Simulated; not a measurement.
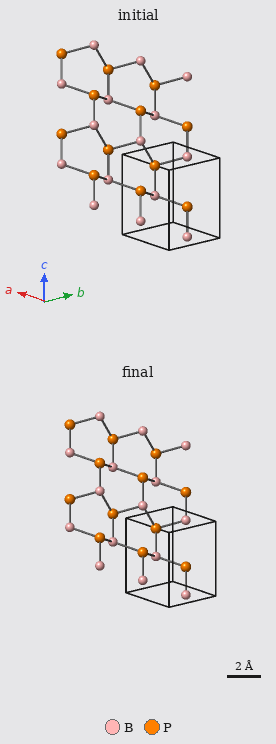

The structure of crystalline BP (a generated structure, set up in P6_3mc) (coarse preliminary run) before (top) and after (bottom) a relaxation, at one scale.

The picture is a ball-and-stick view of the cell of the calculation, repeated 3 × 1 × 2 with one cell outlined, seen from a free direction.

Case: Al → B on all its sites, cell and atoms relaxed.

Level of theory: DFT PBE, scalar-relativistic, plane waves, PAW. Settings: plane-wave cutoff 420 eV; k-point mesh 6 × 6 × 4; occupations gaussian; smearing width 0.1 eV; no spin polarisation; cell and atoms relaxed; force threshold 0.05 eV/Å; at most 60 steps.

What changed between the two?

No atom moves by more than 0.005 Å relative to the cell. The drawn cell changes as follows: a = b 3.468 → 3.202 Å (−7.7 %), c 5.692 → 5.304 Å (−6.8 %); the volume changes by −20.6 %. Among the contacts that change: B–P 2.125 → 1.965 Å, B–P 2.134 → 1.986 Å. The space group stays P6_3mc (No. 186). After 5 accepted moves (6 points after the start) the energy has fallen by 275 meV per atom. Largest force component: 0.049 eV/Å at the start, 0.0022 eV/Å at the end. The pressure goes from −23.75 to −0.08 GPa. At 1 point the geometry stayed and the basis and grid were re-selected for the new cell (energy shift of 0.8 meV per atom at most each time).

Cost: the PBE cell relaxation behind this (4 atoms in its input) took 7.2 s of wall time on one thread of Intel Xeon 6975P-C (Granite Rapids), with a peak memory of 0.34 GiB. Command: `dft run input.yaml --threads 1 --pin off --max-ram 2560MiB --backend cpu --events-out ev --progress --plain --runs-dir out`. The host was shared, and the program was a development build.
